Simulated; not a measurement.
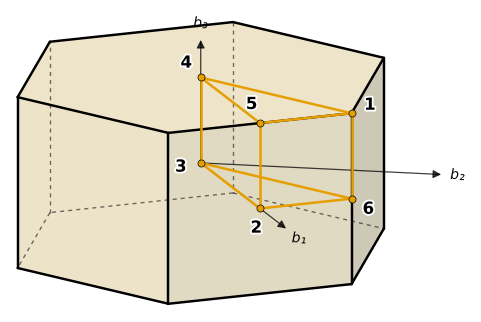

The first Brillouin zone of a primitive hexagonal lattice (hP; extended symbol hP2) is drawn with its special points numbered. Crystal: InAs, the geometry relaxed at a target pressure of 1 GPa with DFT PBEsol, scalar-relativistic, plane waves, PAW. Geometry calculated from the standardised cell; symmetry tolerance 0.002 Å.

a = 4.269 Å, b = 4.269 Å, c = 7.018 Å, α = 90.00°, β = 90.00°, γ = 120.00°.

Labels and path follow the convention of Hinuma et al. (2017), as computed by seekpath; the arrows show the directions of the reciprocal primitive vectors b₁, b₂, b₃, in which coordinates are given.

**Give the label and coordinates of each numbered point.**

| no. | label | coordinates |
| --- | --- | --- |
| 1 | H | (1/3, 1/3, 1/2) |
| 2 | M | (1/2, 0, 0) |
| 3 | Γ | (0, 0, 0) |
| 4 | A | (0, 0, 1/2) |
| 5 | L | (1/2, 0, 1/2) |
| 6 | K | (1/3, 1/3, 0) |

Timing: the run behind this (4 atoms in its input) took 1.8 min on one thread of AMD EPYC 7R43 (Zen 3), with a peak memory of 0.55 GiB. The host was shared, and the program was a development build.
